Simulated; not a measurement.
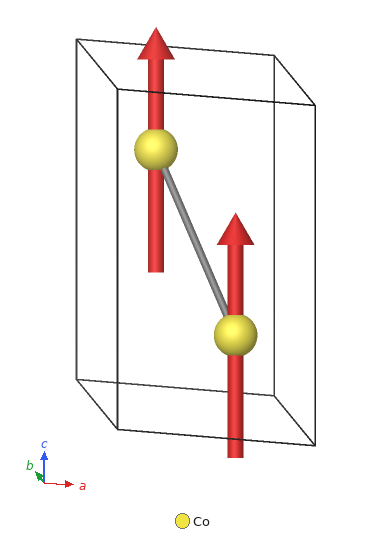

Ball-and-stick representation of a periodic structure, projected slightly off an axis. Thin lines show the simulation cell, with boundary atoms drawn in all their periodic places. Arrows are the site magnetic moments above 0.25 μB; longer means larger, and red and blue are up and down (without spin-orbit coupling the axis itself is arbitrary).

This is the state reached for Co. Theory: DFT PBEsol, scalar-relativistic, plane waves, PAW. Numerical settings: plane waves to 420 eV, Brillouin-zone sampling on a 24×24×12 mesh, Gaussian smearing of 0.15 eV, collinear spins.

Name the magnetic order and give the moments.

Ferromagnetic (within this cell). Site moments: 2 Co +1.7 μB. The net spin moment of the whole cell is 3.3 μB.

Starting structure: a structure listed in the Materials Project. The cell was then strained or its atoms displaced on purpose. The program was used for an electronic-structure calculation on it.

At this level of theory the run's own cell isn't at rest (stretched, at -15 GPa), so its distances can differ from those at equilibrium, the more so the softer the solid, and its magnetic state may change on relaxation.

Timing: the PBEsol single point behind this (2 atoms in its input) took 30 s (wall time) on one thread of Intel Xeon 6975P-C (Granite Rapids), with a peak memory of 0.81 GiB. Command: `dft run input.yaml --threads 1 --pin off --max-ram 2560MiB --backend cpu --events-out ev --progress --plain --runs-dir out`. The host was shared, so the time is rough. The program was a development build.
